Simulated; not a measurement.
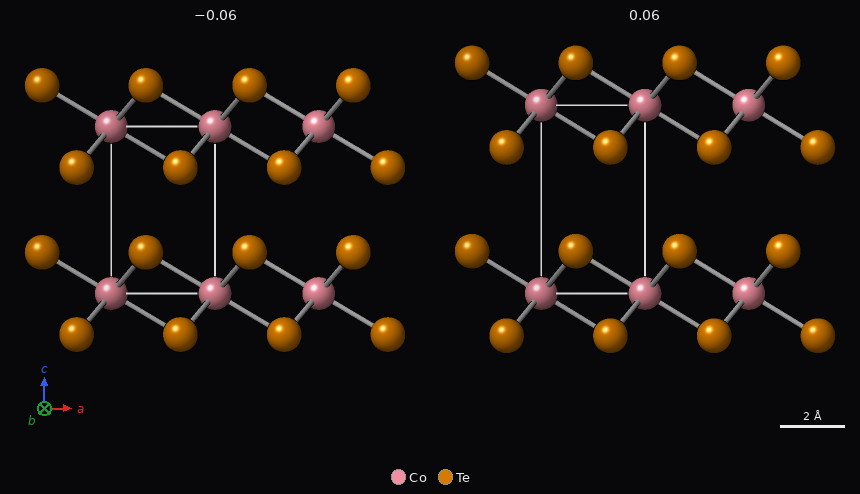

A crystal of CoTe₂ (set up in P-3m1), under strain along c alone (the other axes held, atoms relaxed), with energies (extrapolated to zero smearing) counted from the relaxed crystal, which is the row at zero. The picture shows the first and the last member. The picture is a ball-and-stick view of the cell of the calculation, repeated 2 × 1 × 1 with one cell outlined, seen along the b axis.

Computed with an electronic-structure code: DFT PBE, scalar-relativistic, plane waves, PAW. Settings: plane-wave cutoff 420 eV; k-point mesh 12 × 12 × 8; occupations gaussian; smearing width 0.1 eV; no spin polarisation; atoms relaxed in a fixed cell; force threshold 0.008 eV/Å.

| strain | energy (meV/atom) | a (Å) | c (Å) |
| --- | --- | --- | --- |
| −0.06 | 15.67 | 3.783 | 5.273 |
| −0.04 | 6.84 | 3.783 | 5.385 |
| −0.02 | ? | ? | ? |
| 0.0 | 0.00 | 3.783 | 5.609 |
| 0.02 | 0.60 | 3.783 | 5.722 |
| 0.04 | 3.12 | 3.783 | 5.834 |
| 0.06 | 7.07 | 3.783 | 5.946 |

Fill in the missing row.

Answer. A parabola through three neighbouring rows (−0.06, −0.04, 0.0) gives, with Lagrange weights, (−0.3333)(15.67) + (1.0000)(6.84) + (0.3333)(0.00) = 1.62 meV/atom. The calculation gives 1.85 meV/atom (a = 3.783 Å, c = 5.497 Å). The estimate is 0.23 meV/atom too low. From the first member to the last: Te–Te 3.457 → 3.938 Å, Co–Te 2.540 → 2.560 Å.

The whole series:

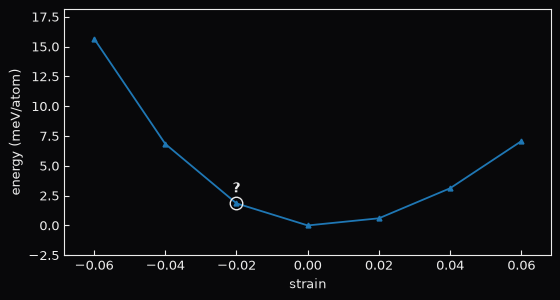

Wall-clock times with 3 atoms in the input, where recorded: PBE single point, 11 s; PBE relaxation (6 runs), 20 to 28 s each. They ran on one thread (processor not recorded). Each time covers all that its run computed. The program was a development build.
